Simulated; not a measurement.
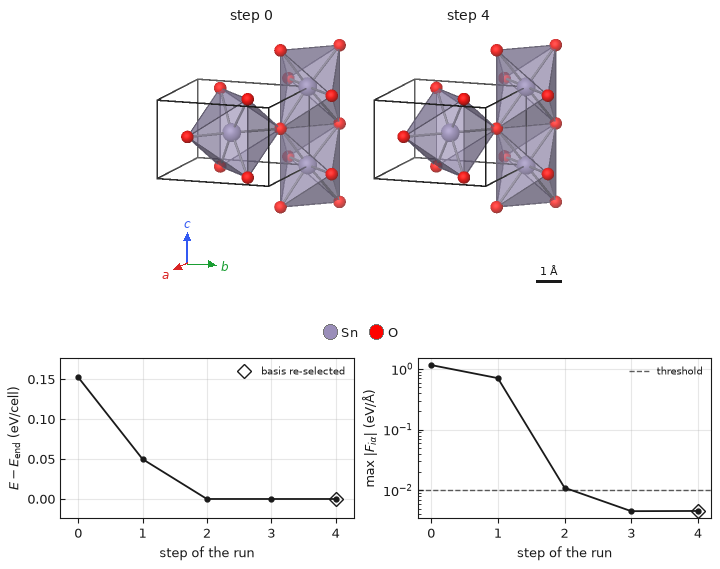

First and last geometry of a relaxation of crystalline SnO₂ (set up in P1), with the history of the run. The picture is a polyhedral view of the cell of the calculation, seen slightly off an axis.

Case: all Sn atoms moved 0.1 Å in one direction; relaxed back.

The calculation used DFT r2SCAN, scalar-relativistic, plane waves, PAW. (plane-wave cutoff 500 eV; k-point mesh 6 × 6 × 8; occupations gaussian; smearing width 0.05 eV; no spin polarisation; cell and atoms relaxed; force threshold 0.01 eV/Å; at most 80 steps)

What do the curves and the structures tell?

It converged. The largest moves relative to the cell, 0.067 Å, are those of Sn atoms. By element the largest moves are Sn 0.067 Å, O 0.034 Å. The drawn cell changes at constant volume: a 4.760 → 4.759 Å (0.0 %), b unchanged at 4.760 Å, c 3.201 → 3.202 Å (0.0 %). Among the contacts that change: O–Sn 2.157 → 2.059 Å, O–Sn 1.962 → 2.059 Å, O–Sn 1.989 → 2.066 Å, O–Sn 2.113 → 2.066 Å. Among the angles between lasting bonds that change: O–Sn–O 174.5° → 180.0°, O–Sn–O 174.6° → 180.0°, Sn–O–Sn 105.8° → 101.6°. Within 0.06 Å the space group is Amm2 at the start and P4_2/mnm at the end; at a tighter tolerance it can be lower. After 3 accepted moves (4 points after the start) the energy has fallen by 0.153 eV per cell of the calculation. The largest force component goes from 1.2 to 0.0046 eV/Å. Pressure: 1.17 GPa at the start and −0.02 GPa at the end. The SCF was repeated once at an unchanged geometry on a basis and grid sized afresh for the cell, which shifted the energy by less than 0.05 meV per cell of the calculation at most. The run took 7.1 min on 1 thread of Arm Neoverse V1, on a shared host, peak memory 0.7 GiB.
